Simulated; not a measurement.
**Two runs on Mo2N**

System: Mo2N (I4₁/amd, 24 atoms in the cell).
Method of run 1: DFT PBE, scalar-relativistic, plane waves, PAW, no spin polarisation.

The structure derives from an entry of the Crystallography Open Database. Text and figures count atoms from 1; the logs count them from 0 in places.

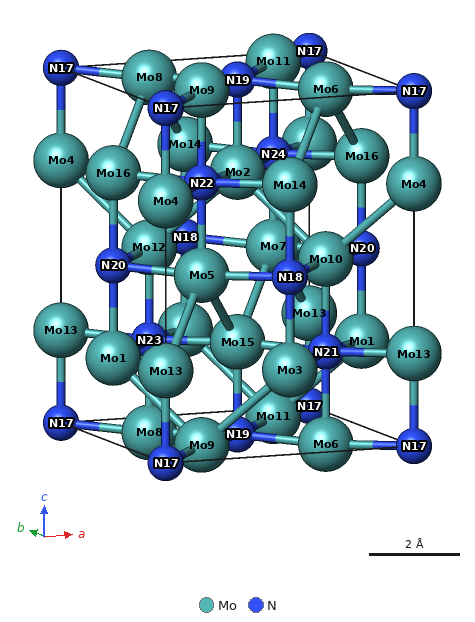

Figure 1. The input geometry (ball-and-stick view of the cell of the calculation, seen slightly off an axis; atoms are numbered from 1 in the order of the input). An atom can appear more than once, as a periodic image.

### Input, run 1
```yaml
crystal:
  lattice:
    - [4.2534411082, -4.2534411082, 0.0]
    - [-4.2534411082, -4.2534411082, 0.0]
    - [0.0, 0.0, -8.0294061626]
  atoms:
    - { symbol: Mo, position: [0.0, 0.5, 0.2393183294] }
    - { symbol: Mo, position: [0.5, 0.5, 0.7393183294] }
    - { symbol: Mo, position: [0.5, 1.0, 0.2393183294] }
    - { symbol: Mo, position: [0.0, 1.0, 0.7393183294] }
    - { symbol: Mo, position: [0.25, 0.25, 0.4893183294] }
    - { symbol: Mo, position: [0.75, 0.25, 0.9893183294] }
    - { symbol: Mo, position: [0.75, 0.75, 0.4893183294] }
    - { symbol: Mo, position: [0.25, 0.75, 0.9893183294] }
    - { symbol: Mo, position: [0.25, 0.25, 0.0106816706] }
    - { symbol: Mo, position: [0.75, 0.25, 0.5106816706] }
    - { symbol: Mo, position: [0.75, 0.75, 0.0106816706] }
    - { symbol: Mo, position: [0.25, 0.75, 0.5106816706] }
    - { symbol: Mo, position: [0.0, 0.0, 0.2606816706] }
    - { symbol: Mo, position: [0.5, 0.0, 0.7606816706] }
    - { symbol: Mo, position: [0.5, 0.5, 0.2606816706] }
    - { symbol: Mo, position: [0.0, 0.5, 0.7606816706] }
    - { symbol: "N", position: [0.0, 0.0, 0.0] }
    - { symbol: "N", position: [0.5, 0.0, 0.5] }
    - { symbol: "N", position: [0.5, 0.5, 0.0] }
    - { symbol: "N", position: [1.0, 0.5, 0.5] }
    - { symbol: "N", position: [0.75, 0.25, 0.25] }
    - { symbol: "N", position: [0.25, 0.25, 0.75] }
    - { symbol: "N", position: [0.25, 0.75, 0.25] }
    - { symbol: "N", position: [0.75, 0.75, 0.75] }
basis:
  ecutwfc: 420
kpoints:
  mp_grid: { grid: [4, 4, 2], shift: [0.5, 0.5, 0.5] }
hamiltonian:
  xc: pbe
scf:
  occupations: { method: fermi_dirac, width: 0.0948 }
output:
  forces: true
  stress: true
  eigenvalues: true
```

Launched with:
```bash
dft run input.yaml --threads 4 --pin off --max-ram 9216MiB --backend cpu --events-out ev --progress --plain --runs-dir out
```

Hardware: 4 threads of Arm Neoverse V2, 24 GiB of memory available, shared host.

### Output, shortened to warnings, some set-up lines, iterations and results (run 1)
```
Basis set: ecut = 420 eV, 5695 PW (Γ), exchange–correlation on 90×90×108 points (8 copies of the dense FFT grid, shifted against one another)
Symmetry: 64 space group operations
k-points: 3 of 32
Initial density: superposition of atomic densities (neutral atoms: chi_scale 0, normalization atom), corrected by the library's trained network
[...]
SCF iter   1: F=—  HF=-82375.280727 eV  |F-HF|=—  |Δ(HF+E_count)|=         —  Δρ=4.65e-3  dr2=2.75e-2  ethr=1.77e-3  ⟨swp⟩=5.0  Hψ=1614  notcnv=0
SCF iter   2: F=—  HF=-82375.288588 eV  |F-HF|=—  |Δ(HF+E_count)|=   7.86e-3  Δρ=2.56e-3  dr2=7.13e-3  ethr=1.04e-5  ⟨swp⟩=2.3  Hψ=789  notcnv=0
SCF iter   3: F=—  HF=-82375.292751 eV  |F-HF|=—  |Δ(HF+E_count)|=   4.16e-3  Δρ=4.49e-4  dr2=4.09e-4  ethr=2.70e-6  ⟨swp⟩=3.0  Hψ=818  notcnv=0
SCF iter   4: F=—  HF=-82375.292780 eV  |F-HF|=—  |Δ(HF+E_count)|=   2.95e-5  Δρ=9.36e-5  dr2=1.64e-5  ethr=1.55e-7  ⟨swp⟩=2.0  Hψ=579  notcnv=0
SCF iter   5: F=—  HF=-82375.292835 eV  |F-HF|=—  |Δ(HF+E_count)|=   5.49e-5  Δρ=1.46e-5  dr2=3.12e-7  ethr=6.21e-9  ⟨swp⟩=2.0  Hψ=653  notcnv=0
SCF iter   6: F=-82375.292835 eV  HF=-82375.292835 eV  |F-HF|=6.55e-10  |Δ(HF+E_count)|=   1.73e-7  Δρ=2.29e-6  dr2=9.07e-9  ethr=3.79e-11  ⟨swp⟩=5.3  Hψ=1661  notcnv=0
SCF 1 converged in 6 iterations: F = -82375.292835 eV  dr2 = 9.07e-9
SCF converged after 6 iterations
Free energy (F): -82375.292835 eV
Harris-Foulkes:  -82375.292835 eV  (|F-HF|=6.55e-10)
Internal energy: -82374.829305 eV  (E = F + TS)
E sigma→0 (E₀):  -82375.061070 eV
Entropy (-TS):   -0.463531 eV (-19.314 meV/atom)
Fermi energy:    20.777694 eV
--- Per-component energies (eV) ---
  E_band       = -683.374854
  E_kinetic    = 8120.702982
  E_local      = -13723.841283  (includes V_loc(G=0)·N_el)
  E_nonlocal   = 2643.604783
  E_hartree    = 4505.349074
  E_xc         = -3421.666955
  E_vxc        = -4283.362842  (∫ρ·V_xc dr)
  E_paw        = -52235.783071  (= ΣΔE_a)
  E_vpaw       = -2451.182703  (= ΣTr[D̂ρ^β])
  E_aug_tail   = 0.001662  (compensation charges beyond the density's cutoff)
  E_ewald      = -28263.196496
  E_smearing   = -0.463531  (= −TS)
  E_closure    = 0.000000  (closes the sum)
  Σ components = -82375.292835   (vs F -82375.292835, Δ=0.00e0)
--- Forces (eV/Å), atoms counted from 1 ---
  atom   1  Mo     0.00000000     0.00000000    -0.01717227
  atom   2  Mo    -0.00000000     0.00000000    -0.01717227
  atom   3  Mo    -0.00000000     0.00000000    -0.01717227
  atom   4  Mo     0.00000000    -0.00000000    -0.01717227
  atom   5  Mo     0.00000000    -0.00000000    -0.01717227
  atom   6  Mo    -0.00000000     0.00000000    -0.01717227
  atom   7  Mo    -0.00000000     0.00000000    -0.01717227
  atom   8  Mo     0.00000000    -0.00000000    -0.01717227
  atom   9  Mo     0.00000000    -0.00000000     0.01717227
  atom  10  Mo    -0.00000000     0.00000000     0.01717227
  atom  11  Mo     0.00000000     0.00000000     0.01717227
  atom  12  Mo     0.00000000    -0.00000000     0.01717227
  atom  13  Mo     0.00000000     0.00000000     0.01717227
  atom  14  Mo    -0.00000000    -0.00000000     0.01717227
  atom  15  Mo    -0.00000000     0.00000000     0.01717227
  atom  16  Mo     0.00000000    -0.00000000     0.01717227
  atom  17  N      0.00000000    -0.00000000    -0.00000000
  atom  18  N      0.00000000     0.00000000    -0.00000000
  atom  19  N     -0.00000000     0.00000000    -0.00000000
  atom  20  N     -0.00000000     0.00000000    -0.00000000
  atom  21  N      0.00000000     0.00000000    -0.00000000
  atom  22  N     -0.00000000    -0.00000000    -0.00000000
  atom  23  N     -0.00000000    -0.00000000     0.00000000
  atom  24  N      0.00000000     0.00000000     0.00000000
  max |Σ_I F_I| component: 1.30e-17 eV/Å
--- Stress (GPa, compression-positive) ---
        0.007114       0.000000       0.000000
        0.000000       0.007114       0.000000
       -0.000000      -0.000000      -0.075675
  P = ⅓ Tr σ = -0.0205 GPa (-0.205 kbar)
```

For run 2 the input was changed thus:
```diff
-  occupations: { method: fermi_dirac, width: 0.0948 }
+  occupations: { method: fermi_dirac, width: 0.05 }
```

How does run 2 compare with run 1?

The energy of run 2 (smearing taken to zero) is 1.7 meV per atom higher, which measures how much it depends on this numerical setting. The free energy holds the term −TS of the smearing, so it falls as the width grows. The number of SCF iterations is the same.

### Output, shortened to warnings, some set-up lines, iterations and results (run 2)
```
Basis set: ecut = 420 eV, 5695 PW (Γ), exchange–correlation on 90×90×108 points (8 copies of the dense FFT grid, shifted against one another)
Symmetry: 64 space group operations
k-points: 3 of 32
Initial density: superposition of atomic densities (neutral atoms: chi_scale 0, normalization atom), corrected by the library's trained network
[...]
SCF iter   1: F=—  HF=-82375.094484 eV  |F-HF|=—  |Δ(HF+E_count)|=         —  Δρ=4.70e-3  dr2=2.90e-2  ethr=1.77e-3  ⟨swp⟩=5.3  Hψ=1607  notcnv=0  defer=6
SCF iter   2: F=—  HF=-82375.102202 eV  |F-HF|=—  |Δ(HF+E_count)|=   7.72e-3  Δρ=2.59e-3  dr2=7.68e-3  ethr=1.10e-5  ⟨swp⟩=2.3  Hψ=762  notcnv=0  defer=6
SCF iter   3: F=—  HF=-82375.106211 eV  |F-HF|=—  |Δ(HF+E_count)|=   4.01e-3  Δρ=4.39e-4  dr2=4.10e-4  ethr=2.91e-6  ⟨swp⟩=2.0  Hψ=636  notcnv=0  defer=6
SCF iter   4: F=—  HF=-82375.106246 eV  |F-HF|=—  |Δ(HF+E_count)|=   3.51e-5  Δρ=9.33e-5  dr2=1.68e-5  ethr=1.55e-7  ⟨swp⟩=2.0  Hψ=644  notcnv=0  defer=6
SCF iter   5: F=—  HF=-82375.106296 eV  |F-HF|=—  |Δ(HF+E_count)|=   4.94e-5  Δρ=1.43e-5  dr2=3.02e-7  ethr=6.37e-9  ⟨swp⟩=2.0  Hψ=642  notcnv=0  defer=6
SCF iter   6: F=-82375.106296 eV  HF=-82375.106296 eV  |F-HF|=6.69e-10  |Δ(HF+E_count)|=   1.90e-7  Δρ=2.00e-6  dr2=6.59e-9  ethr=3.79e-11  ⟨swp⟩=10.0  Hψ=1706  notcnv=0
SCF 1 converged in 6 iterations: F = -82375.106296 eV  dr2 = 6.59e-9
SCF converged after 6 iterations
Free energy (F): -82375.106296 eV
Harris-Foulkes:  -82375.106296 eV  (|F-HF|=6.69e-10)
Internal energy: -82374.932938 eV  (E = F + TS)
E sigma→0 (E₀):  -82375.019617 eV
Entropy (-TS):   -0.173358 eV (-7.223 meV/atom)
Fermi energy:    20.793726 eV
--- Per-component energies (eV) ---
  E_band       = -683.646683
  E_kinetic    = 8120.581401
  E_local      = -13723.574020  (includes V_loc(G=0)·N_el)
  E_nonlocal   = 2643.497623
  E_hartree    = 4505.172294
  E_xc         = -3421.664756
  E_vxc        = -4283.359842  (∫ρ·V_xc dr)
  E_paw        = -52235.750645  (= ΣΔE_a)
  E_vpaw       = -2451.140455  (= ΣTr[D̂ρ^β])
  E_aug_tail   = 0.001661  (compensation charges beyond the density's cutoff)
  E_ewald      = -28263.196496
  E_smearing   = -0.173358  (= −TS)
  E_closure    = 0.000000  (closes the sum)
  Σ components = -82375.106296   (vs F -82375.106296, Δ=0.00e0)
--- Forces (eV/Å), atoms counted from 1 ---
  atom   1  Mo     0.00000000     0.00000000    -0.02568116
  atom   2  Mo    -0.00000000     0.00000000    -0.02568116
  atom   3  Mo    -0.00000000    -0.00000000    -0.02568116
  atom   4  Mo     0.00000000     0.00000000    -0.02568116
  atom   5  Mo     0.00000000     0.00000000    -0.02568116
  atom   6  Mo    -0.00000000     0.00000000    -0.02568116
  atom   7  Mo    -0.00000000    -0.00000000    -0.02568116
  atom   8  Mo     0.00000000     0.00000000    -0.02568116
  atom   9  Mo     0.00000000    -0.00000000     0.02568116
  atom  10  Mo     0.00000000     0.00000000     0.02568116
  atom  11  Mo     0.00000000    -0.00000000     0.02568116
  atom  12  Mo     0.00000000    -0.00000000     0.02568116
  atom  13  Mo    -0.00000000    -0.00000000     0.02568116
  atom  14  Mo     0.00000000     0.00000000     0.02568116
  atom  15  Mo     0.00000000     0.00000000     0.02568116
  atom  16  Mo    -0.00000000    -0.00000000     0.02568116
  atom  17  N     -0.00000000    -0.00000000     0.00000000
  atom  18  N      0.00000000    -0.00000000    -0.00000000
  atom  19  N      0.00000000     0.00000000    -0.00000000
  atom  20  N     -0.00000000    -0.00000000     0.00000000
  atom  21  N     -0.00000000    -0.00000000    -0.00000000
  atom  22  N      0.00000000    -0.00000000     0.00000000
  atom  23  N      0.00000000    -0.00000000     0.00000000
  atom  24  N      0.00000000    -0.00000000     0.00000000
  max |Σ_I F_I| component: 4.34e-17 eV/Å
--- Stress (GPa, compression-positive) ---
       -0.094142      -0.000000      -0.000000
       -0.000000      -0.094142       0.000000
        0.000000       0.000000      -0.152271
  P = ⅓ Tr σ = -0.1135 GPa (-1.135 kbar)
```

### The two runs side by side

```csv
quantity,run 1,run 2
outcome,converged,converged
free energy per atom (eV),−3432.3039,−3432.2961
"energy per atom, smearing taken to zero (eV)",−3432.2942,−3432.2925
gap on the mesh (eV),0.00,0.00
pressure (GPa),−0.02,−0.11
largest force (eV/Å),0.017,0.026
SCF iterations,6,6
irreducible k-points,3,3
plane waves at Γ,5695,5695
wall time (shared host),2.2 s,2.2 s
```
